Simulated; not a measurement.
SrAlSi: several calculations on one system

Part 1: Relaxation

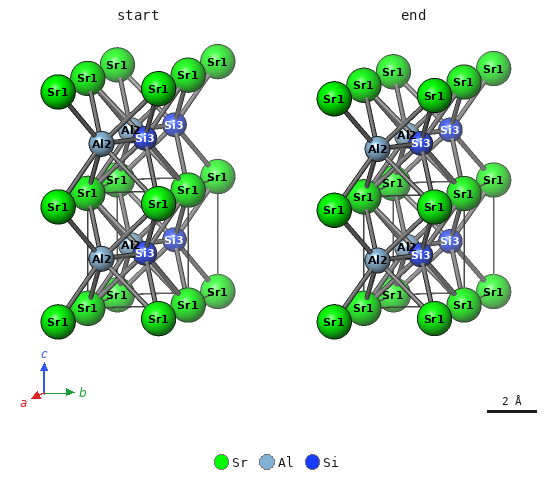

The structure of a crystal of SrAlSi (set up in P-6m2) before (left) and after (right) a relaxation, at one scale.

The picture is a ball-and-stick view of the cell of the calculation, repeated 2 × 1 × 2 with one cell outlined, seen slightly off an axis.

Theory: DFT PBEsol, scalar-relativistic, plane waves, PAW. (plane-wave cutoff 420 eV; k-point mesh 12 × 12 × 10; occupations gaussian; smearing width 0.1 eV; no spin polarisation; cell and atoms relaxed; force threshold 0.005 eV/Å; at most 80 steps)

Summarise the run.

The atoms keep their places relative to the cell (all moves are under 0.005 Å). The drawn cell changes as follows: a = b 4.250 → 4.242 Å (−0.2 %), c 4.779 → 4.636 Å (−3.0 %); the volume changes by −3.4 %. Some distances before and after: Sr1–Al2 3.425 → 3.372 Å, Sr1–Si3 3.425 → 3.372 Å, Al2–Si3 2.454 → 2.449 Å. The space group stays P-6m2 (No. 187). After 2 accepted moves (3 points after the start) the energy has fallen by 16.0 meV per cell of the calculation. All forces vanish by symmetry, so only the cell relaxes. Pressure: −1.33 GPa at the start and 0.03 GPa at the end. The SCF was repeated once at an unchanged geometry on a basis and grid sized afresh for the cell, which shifted the energy by 0.3 meV per cell of the calculation at most.

Part 2: Relaxation

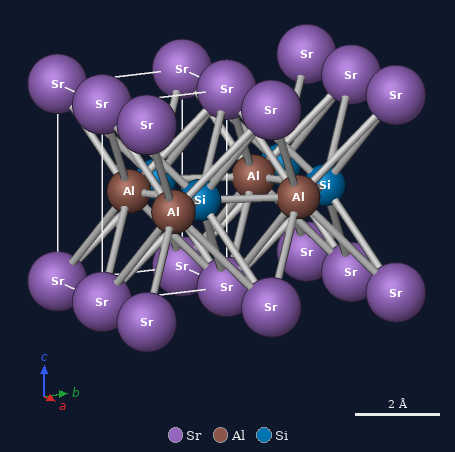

This is the input geometry for a relaxation of crystalline SrAlSi (set up in P-6m2). A ball-and-stick model of the cell of the calculation, repeated 2 × 2 × 1 with one cell outlined, seen slightly off an axis.

Case: uniaxial strain along c of +3.0 %; a, b and atoms relaxed.

These are results of DFT PBEsol, scalar-relativistic, plane waves, PAW, not measurements.

Input file:
```yaml
crystal:
  lattice:
    - [4.2100096599, 0.0, 0.0]
    - [-2.1050048299, 3.6459753156, 0.0]
    - [0.0, 0.0, 4.7749892012]
  atoms:
    - { symbol: Sr, position: [-3.21e-08, 3.21e-08, 0.0] }
    - { symbol: Al, position: [0.6666666809, 0.3333333191, 0.5] }
    - { symbol: Si, position: [0.3333333511, 0.6666666489, 0.5] }
basis:
  ecutwfc: 420
kpoints:
  mp_grid: { grid: [12, 12, 10] }
hamiltonian:
  xc: pbesol
scf:
  occupations: { method: gaussian, width: 0.1 }
output:
  forces: true
  stress: true
  eigenvalues: true
relax:
  adjacent_minimum: "off"
  f_tol: 0.008
  max_steps: 40
  cell: { stress_tol: 0.05, fix: [c, angles] }
```

Question: Predict the outcome.

Answer: Over 2 accepted moves (3 points after the start) the energy falls by 0.5 meV per atom. All forces vanish by symmetry, so only the cell relaxes. Pressure: −0.04 GPa at the start and −0.62 GPa at the end. The SCF was repeated once at an unchanged geometry on a basis and grid sized afresh for the cell, which shifted the energy by less than 0.05 meV per atom at most. The atoms keep their places relative to the cell (all moves are under 0.005 Å). The volume changes by +0.9 %, with a = b 4.210 → 4.228 Å (+0.4 %), c unchanged at 4.775 Å. Some distances before and after: Al2–Si3 2.431 → 2.441 Å, Sr1–Si3 3.407 → 3.414 Å, Sr1–Al2 3.407 → 3.414 Å. The space group stays P-6m2 (No. 187).

Part 3: Series

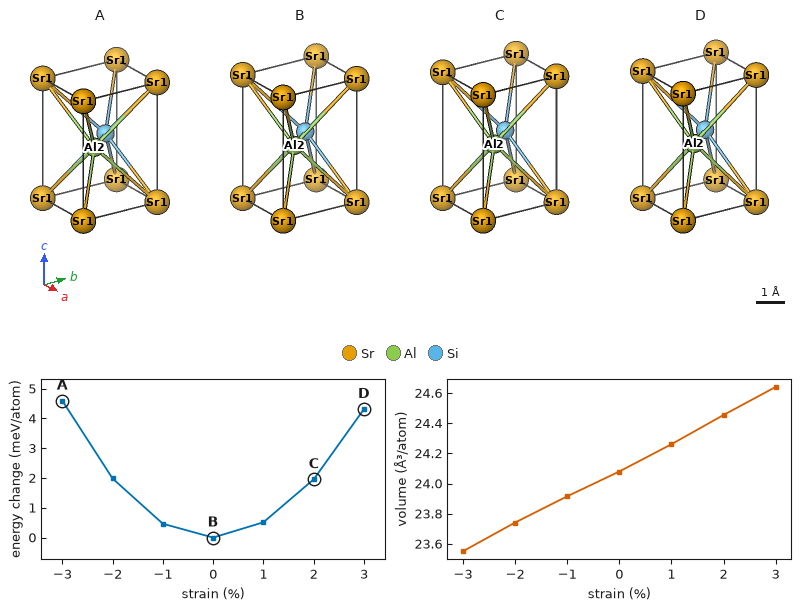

Members of a series of calculations on solid SrAlSi (set up in P-6m2), marked on the first curve. A ball-and-stick model of the cell of the calculation, seen slightly off an axis.

Method: DFT PBEsol, scalar-relativistic, plane waves, PAW. Set-up: plane-wave cutoff 420 eV; k-point mesh 12 × 12 × 10; occupations gaussian; smearing width 0.1 eV; no spin polarisation.

### Which kind of strain is it, and how does the structure respond?

Uniaxial strain along c; a, b and atoms relaxed. A (strain −3.0 %): energy change 4.6 meV/atom, volume 23.55 Å³ per atom. B (strain 0.0 %): energy change 0.0 meV/atom, volume 24.08 Å³ per atom. C (strain 2.0 %): energy change 2.0 meV/atom, volume 24.45 Å³ per atom. D (strain 3.0 %): energy change 4.3 meV/atom, volume 24.64 Å³ per atom. The rest compares A with D. The drawn cell changes as follows: a = b 4.259 → 4.228 Å (−0.7 %), c 4.497 → 4.775 Å (+6.2 %); the volume changes by +4.6 %. Among the bonded contacts that change: Al–Sr 3.332 → 3.414 Å, Si–Sr 3.332 → 3.414 Å, Al–Si 2.459 → 2.441 Å.

Wall times with 3 atoms in the input, where recorded: PBEsol single point, 9.7 s; PBEsol cell relaxation (7 runs), 49 s to 1.7 min each. They ran on one thread (processor not recorded). Each time covers all that its run computed. The program was a development build.
